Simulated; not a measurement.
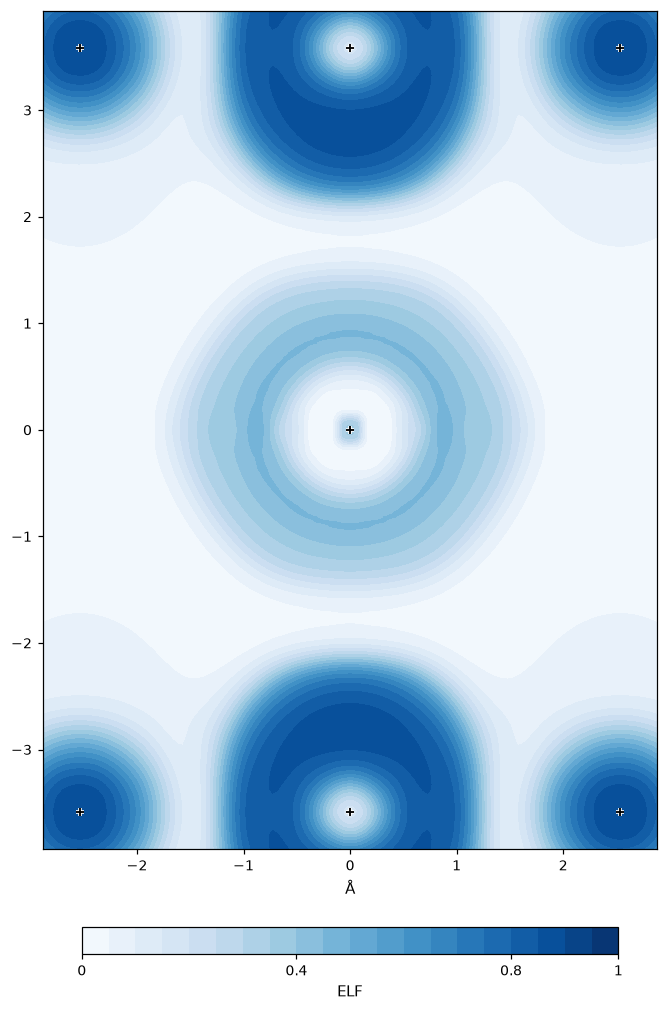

The electron localisation function on a plane through atoms (crosses mark nuclei in the plane).

These are results of an electronic-structure code, DFT PBE, scalar-relativistic, plane waves, PAW, not measurements.

Candidates:
A. AlP, a = 6.38 Å, b = 6.73 Å, c = 6.73 Å, α = 120.00°, β = 90.00°, γ = 90.00°. Space group P6₃mc; a structure from a database of computed crystals, not necessarily the ambient phase.
B. MnTlCl$_{3}$, a = 5.07 Å, b = 5.07 Å, c = 5.07 Å, α = 90.00°, β = 90.00°, γ = 90.00°. Space group Pm-3m; a structure from a database of computed crystals, not necessarily the ambient phase; spin-polarised.
C. Al$_{5}$FeP$_{6}$ (cell charge +1, with a compensating background) (cell with a defect), a = 6.38 Å, b = 6.73 Å, c = 6.73 Å, α = 120.00°, β = 90.00°, γ = 90.00°. Spin-polarised.

> Which candidate gave the map?

Candidate B: MnTlCl$_{3}$ on the (101) plane of the conventional cell, which holds Mn, Tl and Cl. Mn–Cl (2.53 Å): the ELF peaks at about 0.85 in the valence shell of Cl, 0.8 Å from its nucleus, and is about 0.35 at the midpoint. Tl–Cl (3.58 Å): the ELF is about 0.05 at the midpoint; no shared electron pair shows on this line.

Wall-clock times: PBE single point (12 atoms), 1.3 s on 4 threads of Arm Neoverse V1; PBE relaxation (12 atoms), 8 s on 4 threads of Intel Xeon Platinum 8581C (Emerald Rapids); PBE cell relaxation (5 atoms), 28 s on one thread of Arm Neoverse V2. This isn't a like-for-like benchmark. The hosts were shared, and the program was a development build.
